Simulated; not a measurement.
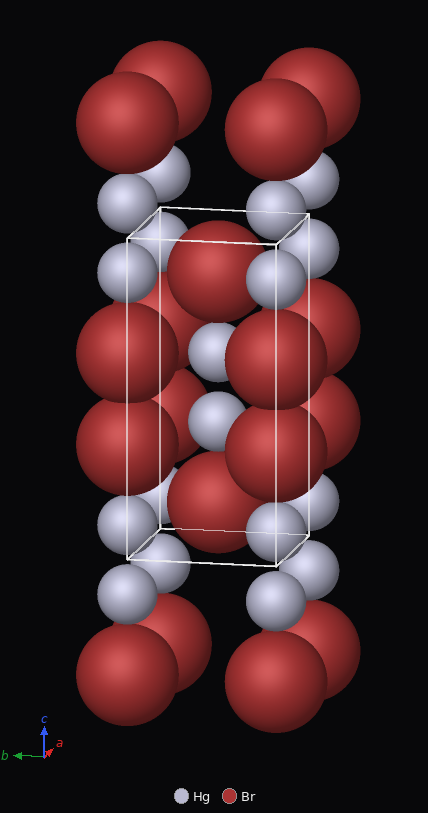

A space-filling rendering, viewed from a general direction. The wireframe shows the conventional unit cell. Finite groups of bonded atoms are drawn whole.

HgBr, space group I4/mmm (No. 139), a = 4.89 Å, b = 4.89 Å, c = 10.56 Å, α = 90.00°, β = 90.00°, γ = 90.00°.

Run with DFT PBEsol, scalar-relativistic, plane waves, PAW and these settings: a basis cut at 420 eV, k-points about 0.23 Å⁻¹ apart, Gaussian smearing of 0.05 eV, no spin polarisation.

### Is the electronic structure metallic or gapped?

A semiconductor at this level, with a gap of 2.36 eV on the k-mesh (the true edges may lie between mesh points, so the gap can be somewhat smaller).

### Would the cell expand or shrink if it could?

The computed pressure is 3.8 GPa (compressed: it would expand). The stress isn't hydrostatic: its largest component is 14.1 GPa in size.

The structure comes from a structure as deposited in the Crystallography Open Database. The cell was then strained or its atoms displaced on purpose. It went into a calculation with the program.

At this level of theory the run's own cell isn't at rest (forces up to 6.3 eV/Å), so its distances can differ from those at equilibrium, the more so the softer the solid.

Timing: the PBEsol single point behind this (4 atoms in its input) needed 16 s (wall time) on one thread of Arm Neoverse V1, with a peak memory of 0.47 GiB. Command: `dft run input.yaml --threads 1 --pin off --max-ram 2560MiB --backend cpu --events-out ev --progress --plain --runs-dir out`. The host was shared, and the program was a development build.
